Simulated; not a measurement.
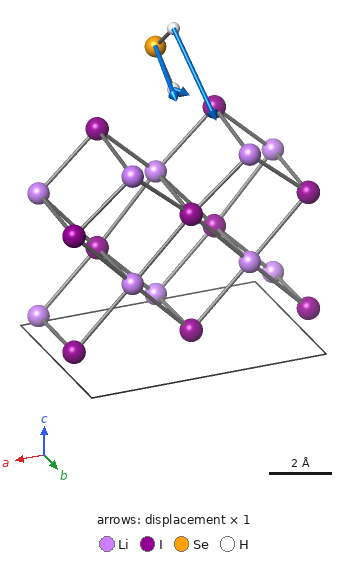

This is a constrained relaxation of a slab of composition Li$_{8}$H$_{2}$SeI$_{8}$ (cut from the Fm-3m phase). The starting structure is drawn; blue arrows show the displacements, at their true length.

The picture is a ball-and-stick view of the cell of the calculation, outlined in the plane, without the vacuum (origin shifted), seen from a free direction.

Case: 1 H2Se a cell, upright, over a hollow Li-I site. The slab is the (1 1 0) face of LiI with H2Se on it. 8 atoms are held fixed.

Theory: DFT PBE+D3(BJ), scalar-relativistic, plane waves, PAW. Settings: plane-wave cutoff 420 eV; k-point mesh 2 × 3 × 1; occupations gaussian; smearing width 0.05 eV; no spin polarisation; dipole correction; atoms relaxed in a fixed cell; force threshold 0.04 eV/Å; at most 100 steps.

What did the optimiser do to the structure, and how much energy did it gain?

The largest move is that of an H atom, 3.43 Å at 48° to the normal (−c side). By element the largest moves are H 3.43 Å, Se 2.66 Å, Li 0.20 Å, I 0.12 Å. The cell stays as it was. Some distances before and after: Li–Se 4.502 → 2.664 Å, I–Se 3.396 → 3.921 Å, I–Li 2.721 → 2.885 Å, I–Li 2.838 → 2.963 Å. New bonds form: Li–Se (4.50 → 2.66 Å). Among the angles between lasting bonds that change: I–Li–I 95.2° → 89.1°, I–Li–I 99.2° → 93.3°, Li–I–Li 84.5° → 90.3°. The energy falls by 0.811 eV per cell of the calculation in 29 accepted moves (31 points after the start). The largest force component goes from 1.6 to 0.014 eV/Å. The line search rejected the trial step at point 8 of the run. 1 step only repeated the SCF at the same geometry.

Limits of the set-up: the periodic images lie only 5.9 Å apart, so the values are limited by the cell's size.

The PBE+D3(BJ) relaxation behind this (19 atoms in its input) needed 9.2 min of wall time on 4 threads of Arm Neoverse V2, with a peak memory of 2.4 GiB. Command: `dft run input.yaml --threads 4 --pin off --max-ram 10240MiB --backend cpu --events-out ev --progress --plain --runs-dir out`. The host was shared with other jobs. The program was a development build.
